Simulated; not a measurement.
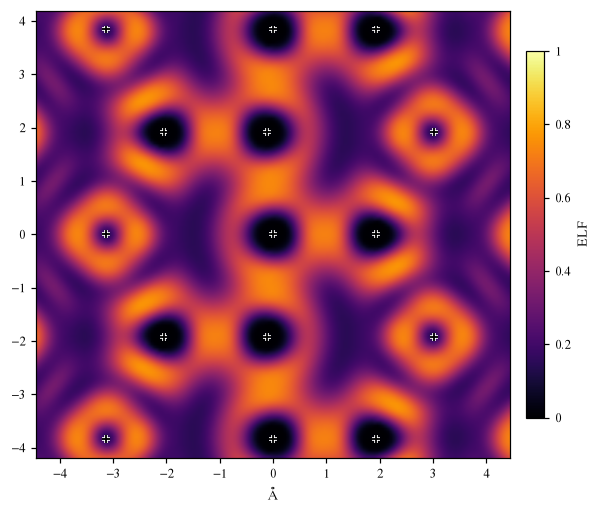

The electron localisation function on a plane through atoms (crosses mark nuclei in the plane).

Theory: DFT r2SCAN, scalar-relativistic, plane waves, PAW.

Candidates:
A. Ti, a = 4.57 Å, b = 2.82 Å, c = 7.91 Å, α = 90.00°, β = 90.00°, γ = 90.00°. Space group Pmma; a structure from a database of computed crystals, not necessarily the ambient phase; not relaxed (largest force 1.6 eV/Å); computed without spin polarisation.
B. B2Ru, a = 3.97 Å, b = 6.57 Å, c = 8.20 Å, α = 90.00°, β = 90.00°, γ = 90.00°. Space group Fddd; computed without spin polarisation.
C. HfV2, a = 7.38 Å, b = 7.38 Å, c = 7.38 Å, α = 90.00°, β = 90.00°, γ = 90.00°. Space group Fd-3m; the program warned that a lower state may break the symmetry; spin-polarised.

### Which candidate gave the map?

Candidate B: B2Ru on the (110) plane of the conventional cell, which holds B and Ru. B–B (1.92 Å): the ELF peaks at about 0.75 between the atoms. B–Ru (2.20 Å): the ELF peaks at about 0.75 in the valence shell of B, 0.7 Å from its nucleus, and is about 0.40 at the midpoint.

Wall-clock times with 6 atoms in the input: r2SCAN single point (2 runs), 59 s to 3.1 min each on 2 threads; r2SCAN cell relaxation, 2.5 min on one thread. They ran on virtual AMD Turin (Zen 5). This isn't a like-for-like benchmark. The hosts were shared, and the program was a development build.
